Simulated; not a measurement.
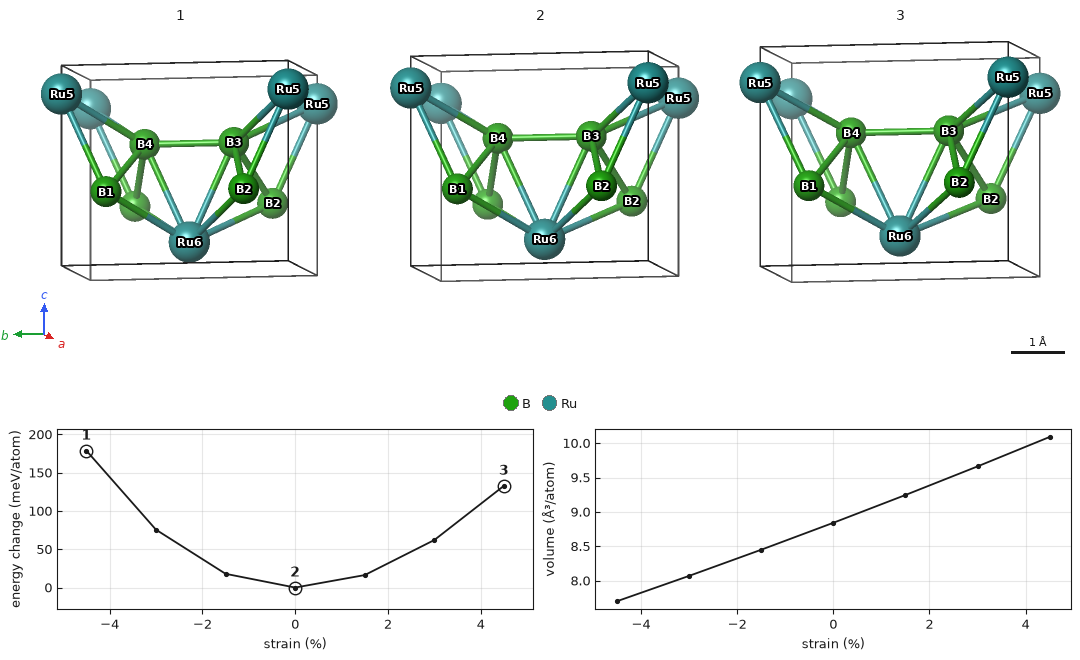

Members of a series of calculations on crystalline B2Ru (set up in Pmmn), marked on the first curve. The picture is a ball-and-stick view of the cell of the calculation, seen from a free direction.

The calculation used DFT PBEsol, scalar-relativistic, plane waves, PAW. (plane-wave cutoff 420 eV; k-point mesh 12 × 8 × 10; occupations gaussian; smearing width 0.1 eV; no spin polarisation)

Q: Describe the series.

A: Equal strain along all axes, cell held, atoms relaxed. 1 (strain −4.5 %): energy change 179 meV/atom, volume 7.70 Å³ per atom. 2 (strain 0.0 %): energy change 0.0 meV/atom, volume 8.84 Å³ per atom. 3 (strain 4.5 %): energy change 133 meV/atom, volume 10.09 Å³ per atom. The rest compares 1 with 3. The volume changes by +31.0 %, with a 2.724 → 2.981 Å (+9.4 %), b 4.415 → 4.831 Å (+9.4 %), c 3.842 → 4.204 Å (+9.4 %). Among the bonded contacts that change: B–Ru 2.135 → 2.403 Å, B–B 1.776 → 1.955 Å, B–B 1.734 → 1.900 Å.

Time and hardware: 7 of the runs behind this (inputs of 6 atoms) needed 8.7 to 89 s of wall time each (median 62 s), on one thread of Arm Neoverse V1 or Intel Xeon Platinum 8488C (Sapphire Rapids). The hosts were shared, and the program was a development build.
